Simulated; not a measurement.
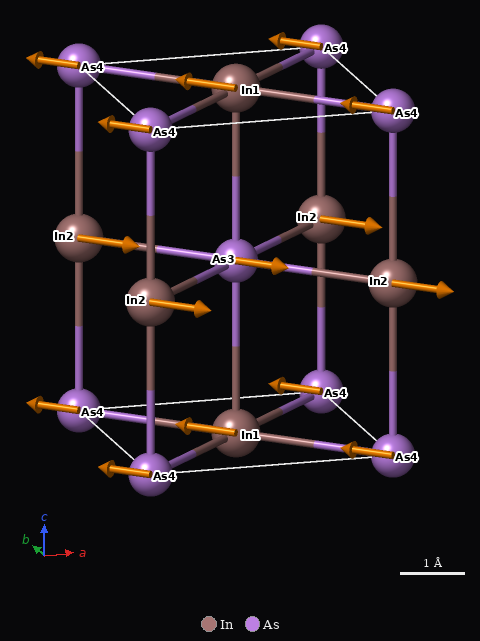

A crystal of InAs (Fm-3m): a normal mode of wave vector (0, 1/2, 1/2) of the primitive cell, folded into a doubled cell, (one arbitrary combination within a set of 2 degenerate modes) is frozen in with the cell fixed, the amplitude being the largest displacement of an atom. The picture shows the reference cell. The orange arrows give the direction of positive displacement. Style: ball-and-stick. Shown: the cell of the calculation, slightly off an axis.

All numbers below come from DFT PBEsol, scalar-relativistic, plane waves, PAW. (plane-wave cutoff 420 eV; k-point mesh 16 × 16 × 12; occupations gaussian; smearing width 0.15 eV; no spin polarisation). Energies (free energies at the smearing named) are counted from the relaxed crystal.

```xyz
4
Lattice="0.0000 -2.8265 -2.8265 0.0000 2.8265 -2.8265 5.6529 0.0000 0.0000" Properties=species:S:1:pos:R:3 pbc="T T T"
In    0.0000    0.0000   -2.8265
In    2.8265    0.0000    0.0000
As    2.8265    0.0000   -2.8265
As    0.0000   -2.8265   -2.8265
```

Q: Predict the energy profile (the amplitude: −0.40, −0.20, 0.00, 0.10, 0.30 Å).

A:
```
largest displacement (Å)  energy change (meV/cell)
                   −0.40                     119.0
                   −0.20                      24.7
                    0.00                       0.0
                    0.10                       5.7
                    0.30                      61.0
```

The harmonic wavenumber of the mode is 30 cm⁻¹, a stable vibration. The lowest computed point lies at the amplitude 0.00 Å (0.0 meV/cell). At the highest point the shortest interatomic distance is 2.77 Å, against 2.83 Å in the reference.

As a plot:

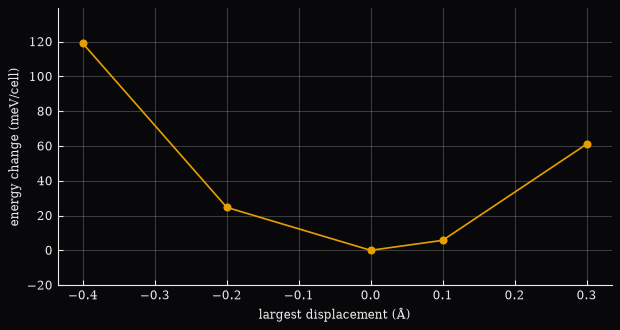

Wall times, where recorded: PBEsol single point (5 runs, 4 atoms), 84 s to 3 min each; PBEsol phonon run, 11 min. They ran on 2 threads of Intel Xeon at 2.5 GHz (Skylake/Cascade Lake). Launch command: `dft run input.yaml --threads 2 --pin off --max-ram 5120MiB --backend cpu --events-out ev --progress --plain --runs-dir out`. The times give a sense of scale, and aren't a controlled comparison. The hosts were shared with other jobs. The program was a development build.
